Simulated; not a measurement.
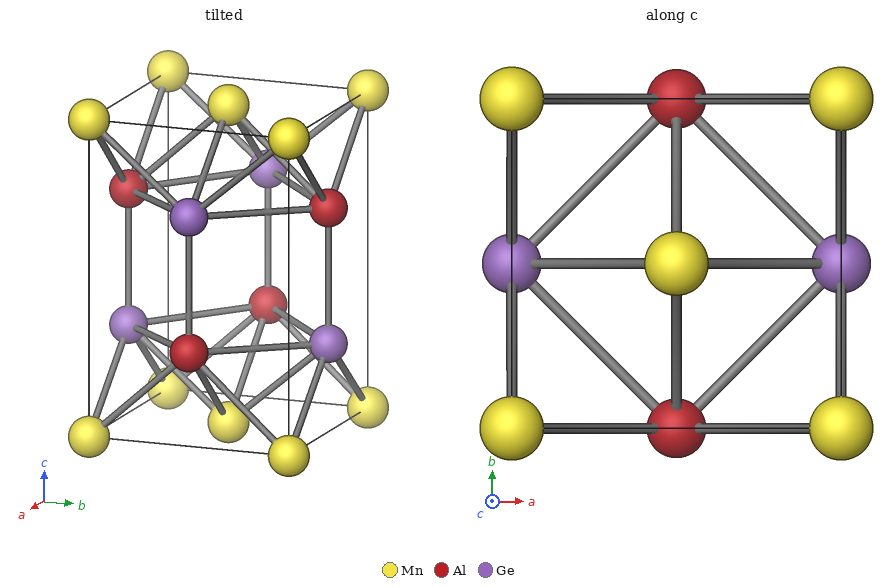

Ball-and-stick drawing of the structure, looking slightly off an axis and along the c axis. Lines trace the edges of the conventional unit cell. Cell: a = 3.89 Å, b = 3.89 Å, c = 5.92 Å, α = 90.00°, β = 90.00°, γ = 90.00°.

Origin of the cell: a structure as deposited in the Crystallography Open Database. Earlier steps of the study may have refined or changed the cell and positions. It was the input of a calculation with the program.

Q: In words:

A: The structure is one of MnAlGe. It is primitive tetragonal, space group P4/nmm (No. 129). Its structure type: PbFCl type. The cell comprises 2 formula units: 2 Mn, 2 Al, 2 Ge. The neighbours of Mn are four Al and four Ge in a distorted cubic arrangement (about 2.6 Å to Al, 2.5 Å to Ge). Every Al atom has five Ge and four Mn (about 2.5 to 2.8 Å to Ge, 2.6 Å to Mn) as neighbours. The neighbours of Ge are five Al and four Mn (about 2.5 to 2.8 Å to Al, 2.5 Å to Mn). Not all metal-metal contacts are counted. The bonds build a three-dimensional framework.

The numbers come from DFT PBEsol, scalar-relativistic, plane waves, PAW, using plane waves up to 420 eV, k-mesh 10×10×6, Gaussian smearing of 0.1 eV, collinear spins.

Q: Which atoms carry magnetic moments in this run, and how do they order?

A: The state reached is ferromagnetic. Sizes: Mn 1.9 μB; net moment 3.9 μB in the run's cell of 6 atoms.

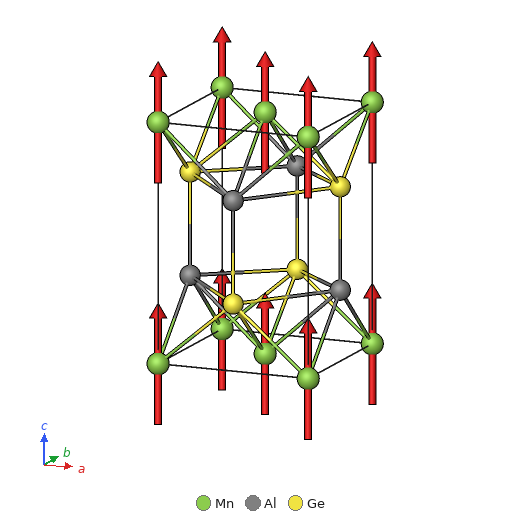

Site moments above 0.25 μB as arrows, small induced ones on non-metal atoms left out (red along the largest or up, blue against, purple across). The run's cell of 6 atoms is drawn.

Q: Is the electronic structure metallic or gapped?

A: A metal: bands cross the Fermi level.

Q: State the Bader charges by element.

A: Mn -0.23 e; Al +1.40 e; Ge -1.17 e.

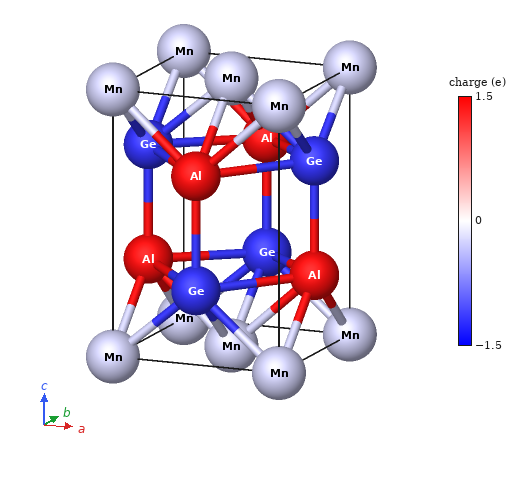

The atoms coloured by those charges. The run's cell of 6 atoms is drawn.

Q: Can this geometry be taken as optimised?

A: No. The largest force is 0.25 eV/Å, on Ge. The pressure is -4.5 GPa, so the cell would contract.

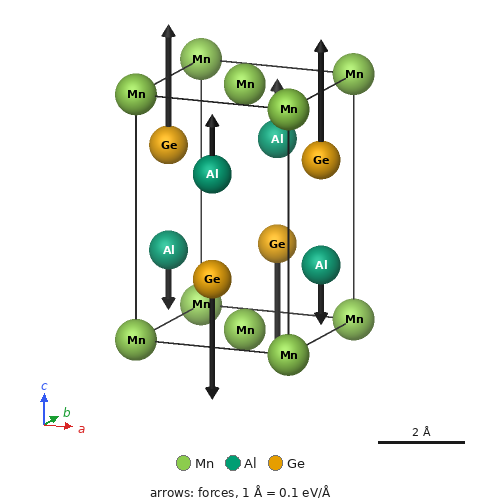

The forces as arrows. The run's cell of 6 atoms is drawn.

Cost: the PBEsol single point behind this (6 atoms in its input) needed 7.7 min (wall time) on one thread of Intel Xeon at 2.5 GHz (Skylake/Cascade Lake), with a peak memory of 0.88 GiB. Command: `dft run input.yaml --threads 1 --pin off --max-ram 2560MiB --backend cpu --events-out ev --progress --plain --runs-dir out`. The host was shared, and the program was a development build.
